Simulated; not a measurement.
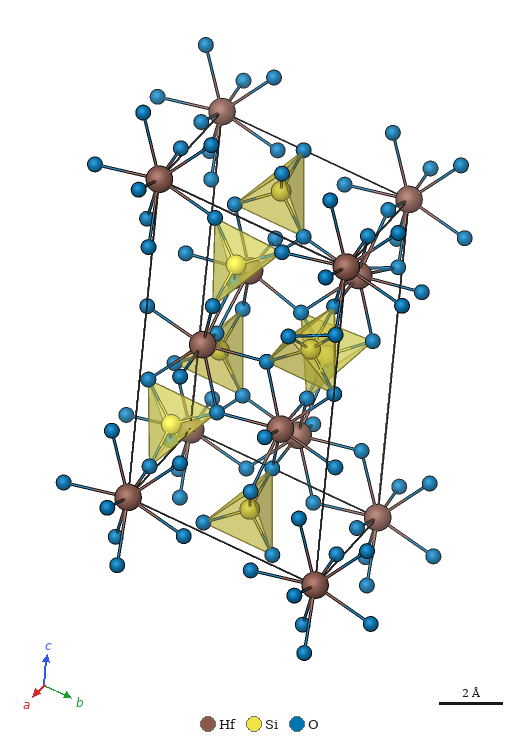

Polyhedral drawing of the structure, looking slightly off an axis. The frame is the simulation cell; atoms at its boundary are shown with their periodic copies. Some atoms of the next cells are drawn as well.

Its composition is Hf₆Si₆O₂₅. Apart from translations it has no symmetry (space group P1). The cell has 37 atoms, namely 6 Hf, 6 Si, 25 O.

The initial geometry was a structure listed in the Materials Project, repeated into a supercell with a point defect put in. The atoms were relaxed in a fixed cell with DFT PBE, scalar-relativistic, plane waves, PAW.

The PBE relaxation behind this (37 atoms in its input) took 4.7 min (wall time) on 8 threads of Arm Neoverse V1, with a peak memory of 2.9 GiB. The host was shared, and the program was a development build.
